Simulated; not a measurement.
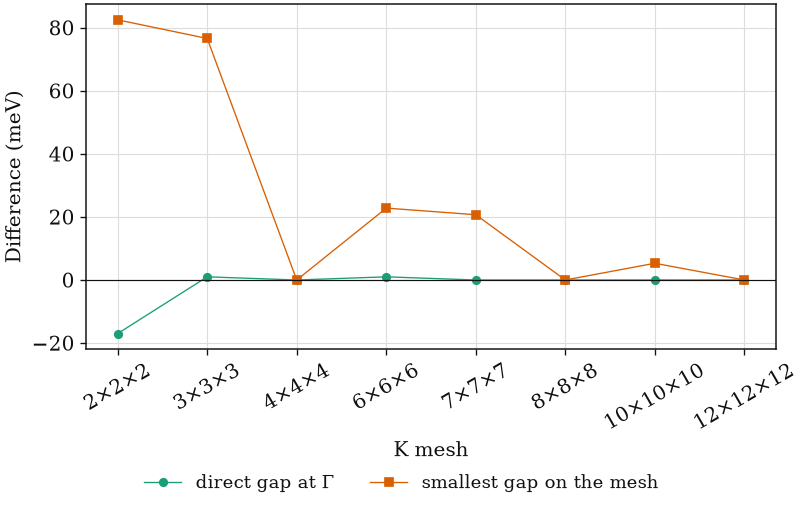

Gaps of fluorite-type BaF₂, space group Fm-3m (No. 225), 3 atoms in the primitive cell (cubic a = 6.200 Å) as the k mesh is raised, all else fixed. The plot shows differences from the last run. Method: r2SCAN, built-in PAW, no spin polarisation, no spin-orbit coupling, 500 eV cutoff, Gaussian smearing of 0.1 eV.

How well are these gaps converged with the k mesh?

The direct gap at Γ starts −17 meV from the last run and stays within 10 meV of it from 3×3×3 on. The smallest gap on the mesh also hangs on how near the points fall to the band edges: over the last three meshes it lies between 7.402 and 7.408 eV.

| k mesh | direct gap at Γ (eV) | smallest gap on the mesh (eV) |
| --- | --- | --- |
| 2×2×2 | 7.485 | 7.485 |
| 3×3×3 | 7.503 | 7.479 |
| 4×4×4 | 7.502 | 7.402 |
| 6×6×6 | 7.503 | 7.425 |
| 7×7×7 | 7.502 | 7.423 |
| 8×8×8 | 7.502 | 7.402 |
| 10×10×10 | 7.502 | 7.408 |
| 12×12×12 | 7.502 | 7.402 |

Spin-orbit coupling is left out, which matters for Ba. The PAW data sets were made with another functional. LDA, GGA and most meta-GGA functionals understate gaps.

Time and hardware: 8 timed runs behind this needed 0.9 to 4.8 s of wall time each (median 1.7 s), on 2 threads of Arm Neoverse V2. Launch command: `dft run input.yaml --threads 2 --pin off --max-ram 5632MiB --backend cpu --events-out ev --progress --plain --runs-dir out`. The hosts were shared with other jobs. The program was a development build.
